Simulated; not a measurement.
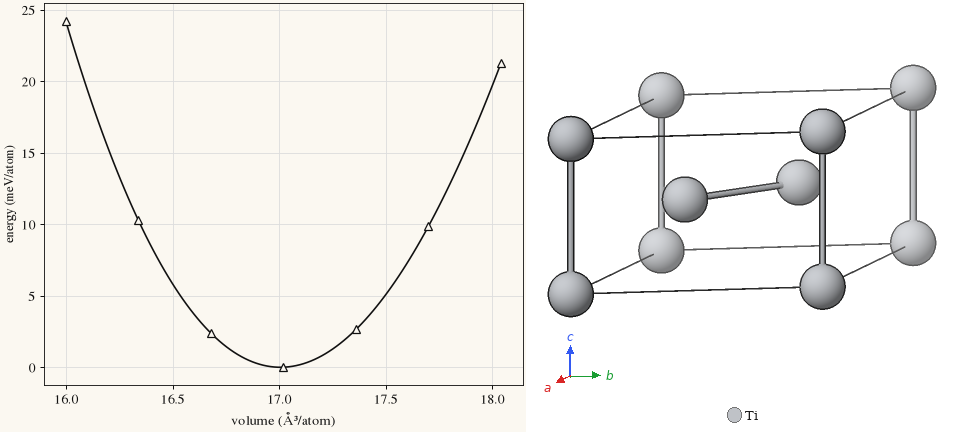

The figure shows the energy against volume for Ti, space group P6/mmm (No. 191). The conventional cell is drawn beside the plot.

The given structure:
```
Ti
1.0
     4.56737    0.00000    0.00000
    -2.28369    3.95546    0.00000
     0.00000    0.00000    2.82624
Ti
3
Direct
  0.66667 0.33333 0.50000
  0.33333 0.66667 0.50000
  0.00000 0.00000 0.00000
```

How it was computed, with an electronic-structure code: plane-wave DFT, no spin polarisation; energies at scaled volumes of the given cell, shape and fractions fixed, counted from the fit's minimum, third-order Birch-Murnaghan fit. Level: r2SCAN.

k mesh 7×7×9; occupations Fermi–Dirac; smearing width 0.05 eV; potentials built-in PAW; wave cutoff 500 eV; density cutoff 2000 eV.

From this curve and the settings, what does the calculation give for the pressure at the same points?

The pressure falls from 8.07 GPa at volume 16.00 Å³/atom to −6.29 GPa at 18.04 Å³/atom, and changes sign near 17.01 Å³/atom.

```json
{"volume (Å³/atom)": "16.00", "pressure (GPa)": "8.07"}
{"volume (Å³/atom)": "16.34", "pressure (GPa)": "5.10"}
{"volume (Å³/atom)": "16.68", "pressure (GPa)": "2.38"}
{"volume (Å³/atom)": "17.02", "pressure (GPa)": "-0.09"}
{"volume (Å³/atom)": "17.36", "pressure (GPa)": "-2.35"}
{"volume (Å³/atom)": "17.70", "pressure (GPa)": "-4.41"}
{"volume (Å³/atom)": "18.04", "pressure (GPa)": "-6.29"}
```

Keep in mind: the atomic fractions, and in a volume scan the shape, are frozen while scaling, which makes layered, chain and framework solids too stiff.

The r2SCAN equation of state behind this (3 atoms in its input) took 12 s (wall time) on 2 threads of AMD EPYC 9R45 (Zen 5). The host was shared, so the time is rough. The program was a development build.
